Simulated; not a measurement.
# Calculations on Al3Ni2

Part 1: Relaxation

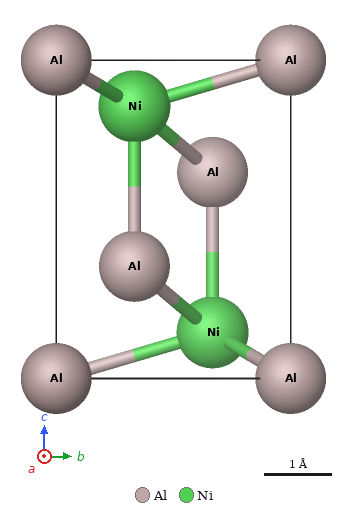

A crystal of Al$_{3}$Ni$_{2}$ (set up in P-3m1), before the relaxation. Style: ball-and-stick. Shown: the cell of the calculation, along the a axis.

Case: biaxial strain in the a-b plane of +2.0 %; c and atoms relaxed.

These are results of an electronic-structure code, DFT PBEsol, scalar-relativistic, plane waves, PAW, not measurements.

Input
```yaml
crystal:
  lattice:
    - [4.0832024377, 0.0, 0.0]
    - [-2.0416012188, 3.5361570398, 0.0]
    - [0.0, 0.0, 4.8011510385]
  atoms:
    - { symbol: Al, position: [0.0, 0.0, 0.0] }
    - { symbol: Al, position: [0.3333333333, 0.6666666667, 0.6475974253] }
    - { symbol: Al, position: [0.6666666667, 0.3333333333, 0.3524025747] }
    - { symbol: Ni, position: [0.3333333333, 0.6666666667, 0.1448830947] }
    - { symbol: Ni, position: [0.6666666667, 0.3333333333, 0.8551169053] }
basis:
  ecutwfc: 420
kpoints:
  mp_grid: { grid: [12, 12, 8] }
hamiltonian:
  xc: pbesol
scf:
  occupations: { method: gaussian, width: 0.1 }
output:
  forces: true
  stress: true
  eigenvalues: true
relax:
  adjacent_minimum: "off"
  f_tol: 0.008
  max_steps: 40
  cell: { stress_tol: 0.015, fix: [a, b, gamma] }
```

Command:
```bash
dft run input.yaml --threads 1 --pin off --max-ram 2560MiB --backend cpu --events-out ev --progress --plain --runs-dir out
```

Q: Predict the outcome.

A: The atoms keep their places relative to the cell (all moves are under 0.005 Å). The drawn cell changes as follows: a = b unchanged at 4.083 Å, c 4.801 → 4.825 Å (+0.5 %); the volume changes by +0.5 %. Near-neighbour distances that change, for instance: Al2–Ni4 2.414 → 2.428 Å, Al2–Ni4 (another image) 2.388 → 2.397 Å. The space group stays P-3m1 (No. 164). After 3 accepted moves (4 points after the start) the energy has fallen by 1.8 meV per cell of the calculation. Largest force component: 0.038 eV/Å at the start, 0.00022 eV/Å at the end. The pressure goes from −3.40 to −4.08 GPa. The SCF was repeated once at an unchanged geometry on a basis and grid sized afresh for the cell, which shifted the energy by 0.1 meV per cell of the calculation at most. Cost: 32 s on 1 thread of Intel(R) Xeon(R) 6975P-C (Granite Rapids) (shared host), peak memory 0.55 GiB.

Limits of the set-up: an element that often carries a moment was run without spin polarisation.

Part 2: Relaxation

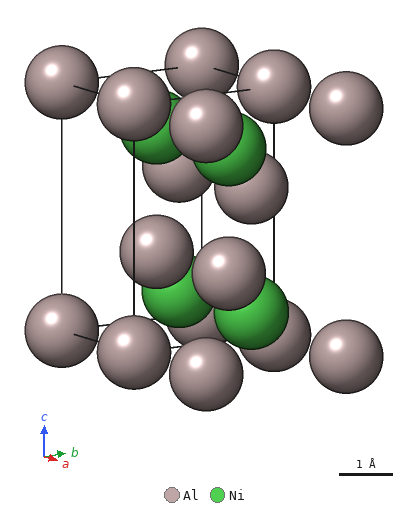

This is the input geometry for a relaxation of a crystal of Al₃Ni₂ (set up in P-3m1). The picture is a spheres-only view of the cell of the calculation, repeated 2 × 1 × 1 with one cell outlined, seen slightly off an axis.

Case: biaxial strain in the a-b plane of +3.0 %; c and atoms relaxed.

Method: DFT PBEsol, scalar-relativistic, plane waves, PAW.

Input
```yaml
crystal:
  lattice:
    - [4.1232338341, 0.0, 0.0]
    - [-2.0616169171, 3.5708252461, 0.0]
    - [0.0, 0.0, 4.7719942508]
  atoms:
    - { symbol: Al, position: [0.0, 0.0, 0.0] }
    - { symbol: Al, position: [0.3333333333, 0.6666666667, 0.647419249] }
    - { symbol: Al, position: [0.6666666667, 0.3333333333, 0.352580751] }
    - { symbol: Ni, position: [0.3333333333, 0.6666666667, 0.1442168606] }
    - { symbol: Ni, position: [0.6666666667, 0.3333333333, 0.8557831394] }
basis:
  ecutwfc: 420
kpoints:
  mp_grid: { grid: [12, 12, 8] }
hamiltonian:
  xc: pbesol
scf:
  occupations: { method: gaussian, width: 0.1 }
output:
  forces: true
  stress: true
  eigenvalues: true
relax:
  adjacent_minimum: "off"
  f_tol: 0.008
  max_steps: 40
  cell: { stress_tol: 0.015, fix: [a, b, gamma] }
```

Command:
```bash
dft run input.yaml --threads 1 --pin off --max-ram 2560MiB --backend cpu --events-out ev --progress --plain --runs-dir out
```

What does the optimiser find from here?

The energy falls by 4.6 meV per cell of the calculation in 3 accepted moves (4 points after the start). Largest force component: 0.031 eV/Å at the start, 0.00064 eV/Å at the end. The pressure goes from −4.79 to −5.86 GPa. The SCF was repeated once at an unchanged geometry on a basis and grid sized afresh for the cell, which shifted the energy by 0.2 meV per cell of the calculation at most. No atom moves by more than 0.005 Å relative to the cell. The volume changes by +0.8 %, with a = b unchanged at 4.123 Å, c 4.772 → 4.810 Å (+0.8 %). Among the contacts that change: Al2–Ni4 2.401 → 2.422 Å, Al2–Ni4 (another image) 2.371 → 2.388 Å, Al2–Ni5 2.580 → 2.585 Å. The space group stays P-3m1 (No. 164).

Limits of the set-up: an element that often carries a moment was run without spin polarisation.

Part 3: A change

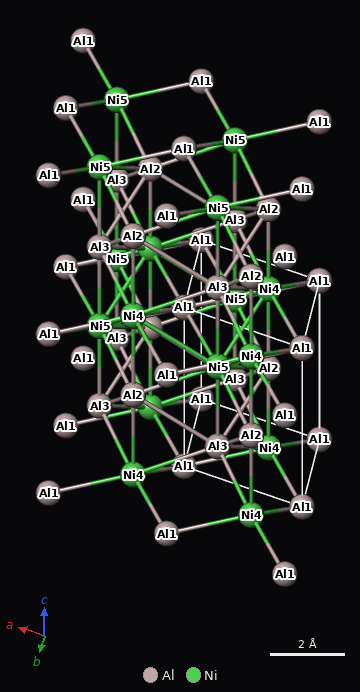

This is crystalline Al$_{3}$Ni$_{2}$ (set up in P-3m1). A ball-and-stick model of the cell of the calculation, repeated 2 × 2 × 2 with one cell outlined, seen from a free direction.

All numbers below come from DFT PBEsol, scalar-relativistic, plane waves, PAW. Set-up: plane-wave cutoff 420 eV; k-point mesh 12 × 12 × 8; occupations gaussian; smearing width 0.1 eV; no spin polarisation.

The variant: Biaxial strain in the a–b plane, +3.0 %, is applied. The c axis and the atoms are relaxed.

Input

The input is the one shown above.

### Predict the response.

Energy change: +23.5 meV per atom. The pressure goes from 0.0 to −5.9 GPa. The principal stresses (compression positive) are 0.0 GPa along c and −8.8 GPa across it. The volume changes by +5.0 %, with a = b 4.003 → 4.123 Å (+3.0 %), c 4.859 → 4.810 Å (−1.0 %). The largest moves relative to the cell, 0.009 Å, are those of Ni4 and Ni5. Ni4 goes along −c. By element the largest moves are Ni 0.009 Å, Al 0.003 Å. Among the bonded contacts that change: Al–Ni 2.520 → 2.585 Å, Al–Ni 2.418 → 2.388 to 2.479 Å, Al–Al 2.721 → 2.770 Å, Ni–Ni 2.710 → 2.752 Å. The space group stays P-3m1 (No. 164).

Drawn alike, the variant:

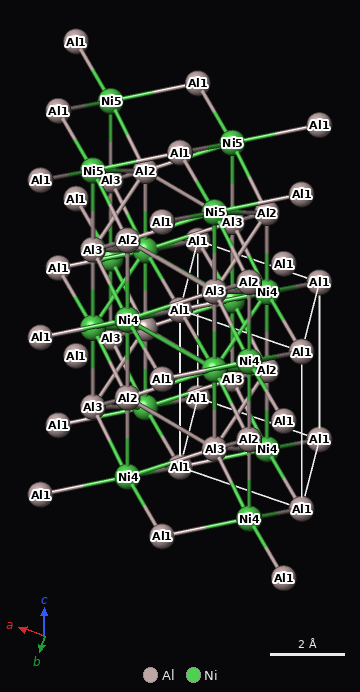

Limits of the set-up: an element that often carries a moment was run without spin polarisation.

Part 4: Series

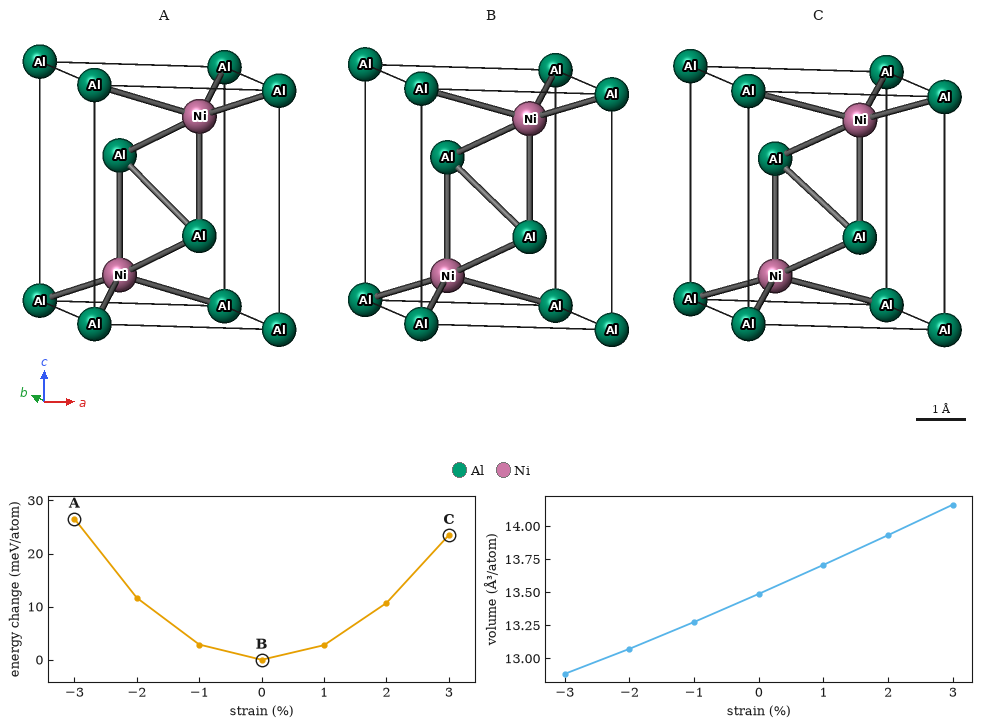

Members of a series of calculations on crystalline Al3Ni2 (set up in P-3m1), marked on the first curve. A ball-and-stick model of the cell of the calculation, seen slightly off an axis.

Theory: DFT PBEsol, scalar-relativistic, plane waves, PAW. Settings: plane-wave cutoff 420 eV; k-point mesh 12 × 12 × 8; occupations gaussian; smearing width 0.1 eV; no spin polarisation.

**Describe the series.**

Biaxial strain in the a–b plane, c and atoms relaxed. A (strain −3.0 %): energy change 26.6 meV/atom, volume 12.88 Å³ per atom. B (strain 0.0 %): energy change 0.0 meV/atom, volume 13.49 Å³ per atom. C (strain 3.0 %): energy change 23.5 meV/atom, volume 14.16 Å³ per atom. The rest compares A with C. The volume changes by +9.9 %, with a = b 3.883 → 4.123 Å (+6.2 %), c 4.933 → 4.810 Å (−2.5 %). Some distances before and after: Al–Ni 2.461 → 2.388 to 2.585 Å, Al–Ni 2.358 → 2.479 Å, Al–Al 2.674 → 2.770 Å.

Limits of the set-up: an element that often carries a moment was run without spin polarisation.
